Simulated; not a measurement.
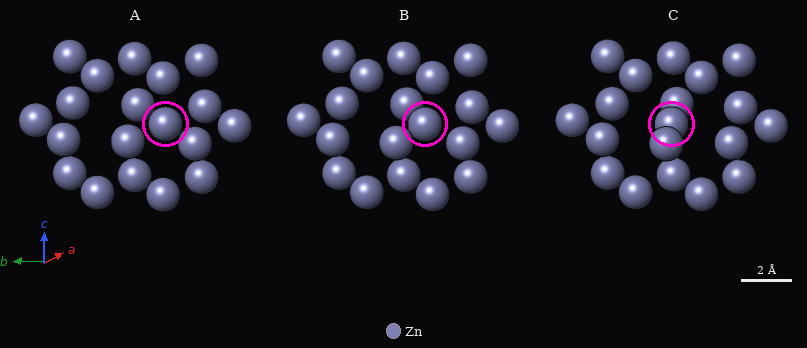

3 geometries from a converged minimum-energy path of a defect cell of composition Zn with a Zn vacancy (17 atoms in the cell), shuffled. The picture is a spheres-only view of the atoms within 4.3 Å of the middle of the path, seen from a free direction. The moving atom is ringed, with any periodic copies.

Level of theory: DFT, PAW plane waves, PBE. Settings: plane-wave cutoff 420 eV; k-point mesh 2 × 2 × 3; cold smearing 0.15 eV; 5 movable images; climbing image; force threshold 0.1 eV/Å; iteration limit 40.

### One of them is the converged climbing image. Which?

C. In order along the path, whose images run from 0 to 6: C (image 3, +0.36 eV), B (image 5, +0.09 eV), A (image 6, 0.00 eV). It is a vacancy jump: a nearby atom moves into the empty site and leaves its own site empty. A Zn atom travels furthest, 2.57 Å from end to end, along −b, on a path that bends up to 0.11 Å away from the straight line. At the highest image its nearest neighbour (Zn) is 2.47 Å away, against 2.61 Å at the start, and the surrounding atoms stand up to 0.30 Å off the mean of their end positions.

Limits of the set-up: the k-point mesh may be coarse for a cell with partly filled bands; the periodic images lie only 5.0 Å apart, so the values are limited by the cell's size.

The run behind this (17 atoms in its input) took 5.8 min (wall time) on 4 threads of Arm Neoverse V1, with a peak memory of 2 GiB. The command was `dft run input.yaml --threads 4 --pin off --max-ram 8192MiB --backend cpu --events-out ev --progress --plain --runs-dir out`. The host was shared with other jobs. The program was a development build.
